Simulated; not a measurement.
Ni$_{3}$O$_{4}$

Input file:

```
crystal:
  lattice:
    - [2.9242323582, -3.9238236797, 0.0]
    - [2.9242323582, 3.9238236797, 0.0]
    - [0.0, 0.0, 2.8472645958]
  atoms:
    - { symbol: Ni, position: [0.4998396557, 0.0001718573, 0.5] }
    - { symbol: Ni, position: [0.0001718573, 0.4998396557, 0.5] }
    - { symbol: Ni, position: [0.0027368747, 0.0027368747, 0.0] }
    - { symbol: O, position: [0.7827593313, 0.7827593313, 0.5] }
    - { symbol: O, position: [0.2069815661, 0.2069815661, 0.5] }
    - { symbol: O, position: [0.2372526766, 0.762923782, 0.0] }
    - { symbol: O, position: [0.762923782, 0.2372526766, 0.0] }
basis:
  ecutwfc: 420
kpoints:
  mp_grid: { grid: [8, 8, 14] }
hamiltonian:
  xc: pbesol
scf:
  occupations: { method: gaussian, width: 0.15 }
output:
  forces: true
  stress: true
  eigenvalues: true
  write_density: true
  write_potential: true
  elf: true
  volumetric_format: npy
```

Launched as:

```sh
dft run input.yaml --threads 2 --pin off --max-ram 5120MiB --backend cpu --events-out ev --progress --plain --runs-dir out
```

Below, planes, directions and counts refer to the conventional cell (a = 2.85 Å, b = 7.85 Å, c = 5.85 Å, α = 90.00°, β = 90.00°, γ = 90.00°).

Space group Amm2; a cell that goes back to a database of computed crystals (as listed there, or changed since), not necessarily the ambient phase; not relaxed (largest force 1.2 eV/Å); computed without spin polarisation.

Theory: DFT PBEsol, scalar-relativistic, plane waves, PAW.

In a PAW calculation such maps are meaningful between the atoms, not at the nuclei.

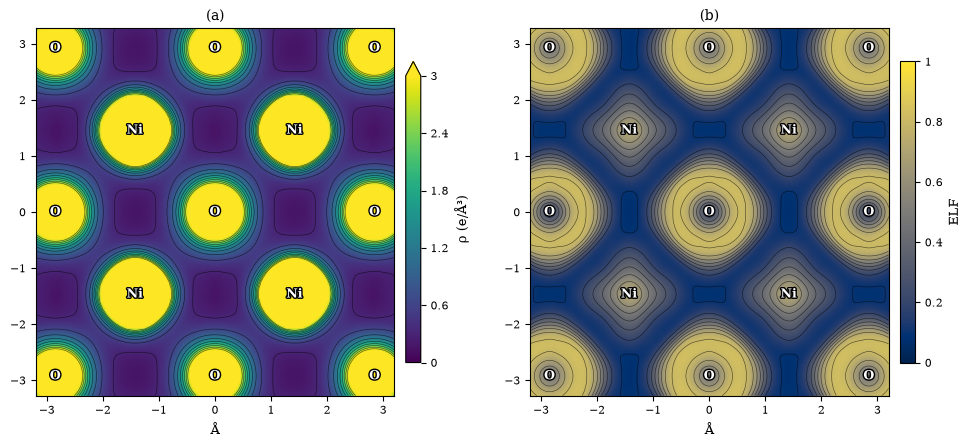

Figure 1. (a) valence pseudo-density; (b) electron localisation function on the (010) plane of the conventional cell.

Read the bonding off the picture.

- The plane passes through Ni and O nuclei.
- Ni–O (2.04 Å): ρ is about 0.52 e/Å³ halfway; the ELF peaks at about 0.80 in the valence shell of O, 0.6 Å from its nucleus, and is about 0.20 at the midpoint (no shared electron pair shows on this line).
- Between the atoms the lowest density in this plane is 0.15 e/Å³.
- The features right at Ni lie inside the PAW spheres, where the map follows smoothed inner orbitals and isn't to be read closely.

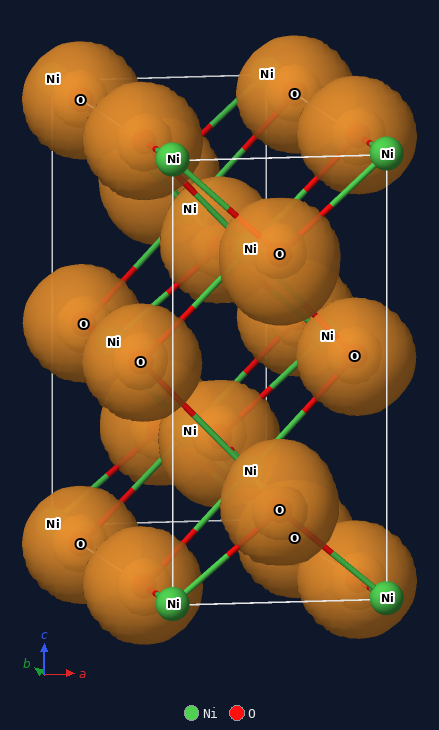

Figure 2. Isosurface of the electron localisation function at 0.7 (orange), seen slightly off an axis. Core shells and regions of very low density are left out. Sticks mark near contacts.

Where are the electrons localised?

At this value the surface marks out eight regions wrapped around O (the valence shell of each), counted in one cell of 14 atoms. Regions shared between cells count once.


Ni–O (1.86 Å): the ELF peaks at about 0.85 in the valence shell of O, 0.6 Å from its nucleus, and is about 0.25 at the midpoint; no localised pair shows between them. Ni–O (1.92 Å): the ELF peaks at about 0.85 in the valence shell of O, 0.6 Å from its nucleus, and is about 0.25 at the midpoint: no shared electron pair shows on this line.

Metal or insulator at this level of theory?

It has no gap at the Fermi level in this calculation; for some compounds with open d or f shells that is a failure of the functional, or of the magnetic order tried, and not a property.

Cost: the PBEsol single point behind this (7 atoms in its input) took 15 s on 2 threads of AMD EPYC 9R45 (Zen 5), with a peak memory of 0.67 GiB. The host was shared with other jobs. The program was a development build.
